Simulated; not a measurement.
Given this structure:

```yaml
crystal:
  lattice:
    - [5.15400, 0.00000, 0.00000]
    - [-2.57700, 4.46349, 0.00000]
    - [0.00000, 0.00000, 13.78300]
  atoms:
    - { symbol: Li, position: [0.66667, 0.33333, 0.05253] }
    - { symbol: Li, position: [0.00000, 0.00000, 0.21920] }
    - { symbol: Ta, position: [0.66667, 0.33333, 0.33243] }
    - { symbol: Ta, position: [0.33333, 0.66667, 0.16577] }
    - { symbol: O, position: [0.01004, 0.38280, 0.26353] }
    - { symbol: O, position: [0.37277, 0.98996, 0.26353] }
    - { symbol: O, position: [0.61720, 0.62723, 0.26353] }
    - { symbol: O, position: [0.28386, 0.32330, 0.09687] }
    - { symbol: O, position: [0.67670, 0.96057, 0.09687] }
    - { symbol: O, position: [0.03943, 0.71614, 0.09687] }
    - { symbol: Li, position: [0.33333, 0.66667, 0.38587] }
    - { symbol: Li, position: [0.66667, 0.33333, 0.55253] }
    - { symbol: Ta, position: [0.33333, 0.66667, 0.66577] }
    - { symbol: Ta, position: [0.00000, 0.00000, 0.49910] }
    - { symbol: O, position: [0.67670, 0.71614, 0.59687] }
    - { symbol: O, position: [0.03943, 0.32330, 0.59687] }
    - { symbol: O, position: [0.28386, 0.96057, 0.59687] }
    - { symbol: O, position: [0.95053, 0.65663, 0.43020] }
    - { symbol: O, position: [0.34337, 0.29390, 0.43020] }
    - { symbol: O, position: [0.70610, 0.04947, 0.43020] }
    - { symbol: Li, position: [0.00000, 0.00000, 0.71920] }
    - { symbol: Li, position: [0.33333, 0.66667, 0.88587] }
    - { symbol: Ta, position: [0.00000, 0.00000, 0.99910] }
    - { symbol: Ta, position: [0.66667, 0.33333, 0.83243] }
    - { symbol: O, position: [0.34337, 0.04947, 0.93020] }
    - { symbol: O, position: [0.70610, 0.65663, 0.93020] }
    - { symbol: O, position: [0.95053, 0.29390, 0.93020] }
    - { symbol: O, position: [0.61720, 0.98996, 0.76353] }
    - { symbol: O, position: [0.01004, 0.62723, 0.76353] }
    - { symbol: O, position: [0.37277, 0.38280, 0.76353] }
```

Q: Summarise the structure in words.

A: Composition: LiTaO$_{3}$. Its lattice is rhombohedral (trigonal R), its space group R3c (No. 161). Atoms per cell: 30 (6 Li, 6 Ta, 18 O). The polyhedra are TaO6 octahedra; they share corners. Li is coordinated by six O at 2.04 to 2.31 Å. Ta is coordinated by six O in a distorted octahedral arrangement at 1.91 to 2.07 Å. The neighbours of O are two Li and two Ta (2.04 to 2.31 Å to Li, 1.91 to 2.07 Å to Ta). The bonds build a three-dimensional framework.

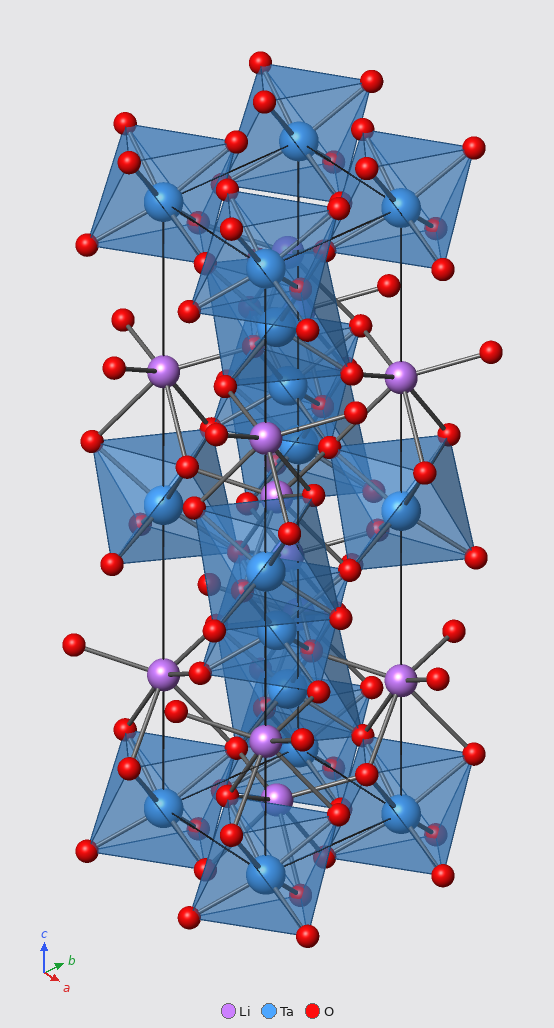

Polyhedral model, viewed slightly off an axis. The frame is the conventional unit cell; atoms at its boundary are shown with their periodic copies. A few atoms beyond the faces are included. Colours: lithium purple, tantalum blue, oxygen red.

The initial geometry was a structure based on an entry of the Crystallography Open Database. Earlier steps of the study may have refined or changed the cell and positions. The program was used for an electronic-structure calculation on it.

Cost: the r2SCAN single point behind this (10 atoms in its input) took 16 s of wall time on 2 threads of Arm Neoverse V1, with a peak memory of 0.64 GiB. The command was `dft run input.yaml --threads 2 --pin off --max-ram 5120MiB --backend cpu --events-out ev --progress --plain --runs-dir out`. The host was shared, and the program was a development build.
